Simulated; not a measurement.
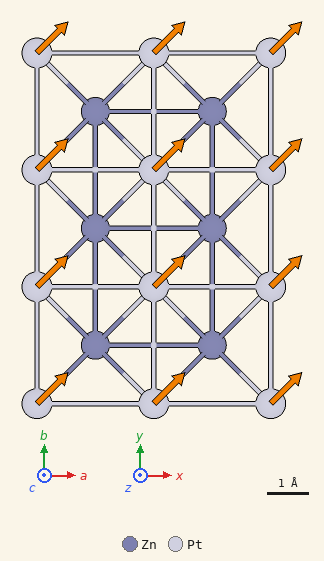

Energy scan for solid ZnPt (P4/mmm), in which the whole Pt sublattice is shifted rigidly, along Cartesian [1 1 0], all else fixed. The picture shows the reference cell. The orange arrows give the direction of positive displacement. The picture is a ball-and-stick view of the cell of the calculation, repeated 2 × 3 × 3 with one cell outlined, seen along the c axis.

The calculation used an electronic-structure code, DFT PBEsol, scalar-relativistic, plane waves, PAW. Settings: plane-wave cutoff 420 eV; k-point mesh 16 × 16 × 14; occupations gaussian; smearing width 0.15 eV; no spin polarisation. Energies (free energies at the smearing named) are counted from the cell as listed in its source, which wasn't relaxed.

Input file:
```yaml
crystal:
  lattice:
    - [2.864, 0.0, 0.0]
    - [0.0, 2.864, 0.0]
    - [0.0, 0.0, 3.51]
  atoms:
    - { symbol: Zn, position: [0.5, 0.5, 0.5] }
    - { symbol: Pt, position: [0.0, 0.0, 0.0] }
basis:
  ecutwfc: 420
kpoints:
  mp_grid: { grid: [16, 16, 14] }
hamiltonian:
  xc: pbesol
scf:
  occupations: { method: gaussian, width: 0.15 }
output:
  forces: true
  stress: true
  eigenvalues: true
```

What energies does the calculation give (the displacement: −0.100, −0.050, 0.000, 0.025, 0.075 Å)?

| displacement (Å) | energy change (meV/cell) |
| --- | --- |
| −0.100 | 19.6 |
| −0.050 | 4.9 |
| 0.000 | 0.0 |
| 0.025 | 1.2 |
| 0.075 | 11.0 |

The lowest computed point lies at the displacement 0.00 Å (0.0 meV/cell). The end points stand at 19.6 meV/cell (−0.10 Å) and 11.0 meV/cell (0.075 Å). A fit over the points gives a curvature at zero of about 3.9 eV/Å² per cell. At the highest point the shortest interatomic distance is 2.60 Å, against 2.68 Å in the reference. The distortion takes the space group from P4/mmm to Amm2.

As a plot:

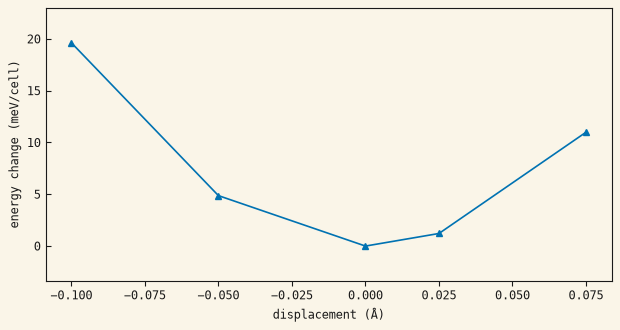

Run times: 5 of the runs behind this (PBEsol single point; inputs of 2 atoms) took 10 to 26 s of wall time each (median 26 s), on one thread of Arm Neoverse V2 (where recorded). Some hosts were shared with other jobs. The program was a development build.
